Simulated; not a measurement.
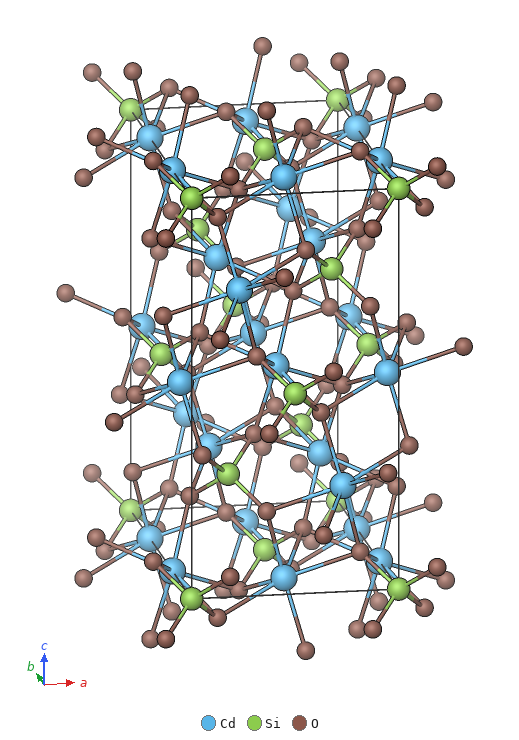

Ball-and-stick drawing of the structure, looking slightly off an axis. The parallelepiped is the conventional unit cell. Some atoms of the next cells are drawn as well.

Cd2SiO4, space group Fddd (No. 70), a = 6.013 Å, b = 9.815 Å, c = 11.870 Å, α = 90.00°, β = 90.00°, γ = 90.00°. The model was built from a structure listed in the Materials Project. Earlier steps of the study may have refined or changed the cell and positions. It went into a calculation with the program.

This one geometry was computed with an electronic-structure code (DFT, plane waves, PAW) at five levels of theory: HSE06, PBE with spin-orbit coupling, PBE0, r2SCAN and PBE. It was relaxed beforehand with r2SCAN.

> Which level gives the highest pressure at this volume, and what does that say about its equilibrium volume?

Highest: PBE with spin-orbit coupling (5.6 GPa) and PBE (5.6 GPa), which points to the largest equilibrium volume. Lowest, with the smallest volume: HSE06 (0.3 GPa), PBE0 (0.1 GPa) and r2SCAN (0.0 GPa). Levels within 0.5 GPa of each other can't be told apart.

> How does the band gap change with the level of theory?

PBE with spin-orbit coupling: a gap of 1.66 eV, indirect; PBE: a gap of 1.66 eV, indirect; r2SCAN: a gap of 2.18 eV, indirect; HSE06: a gap of 3.21 eV, indirect; PBE0: a gap of 3.93 eV, indirect.

> Collect the results in a table.

| level | cutoff (eV) | k-mesh of the run's cell | gap (eV) | pressure (GPa) |
| --- | --- | --- | --- | --- |
| HSE06 | 420 | 4×4×4 | 3.21 | 0.3 |
| PBE with spin-orbit coupling | 420 | 6×6×6 | 1.66 | 5.6 |
| PBE0 | 420 | 4×4×4 | 3.93 | 0.1 |
| r2SCAN | 500 | 6×6×6 | 2.18 | 0.0 |
| PBE | 420 | 6×6×6 | 1.66 | 5.6 |

Gaps are taken on the k-mesh, the band path or extra points of each run.

Run times: 5 timed runs behind this (inputs of 14 atoms) took 9.9 s to 4.3 min of wall time each (median 31 s), on one NVIDIA H100 GPU, with 2 threads of AMD EPYC 7R13 (Zen 3). Among them: PBE band structure, 9.9 s; r2SCAN single point, 20 s; HSE06 single point, 2.1 min; PBE0 single point, 4.3 min. Each time covers all that its run computed. The hosts were shared with other jobs. The program was a development build.
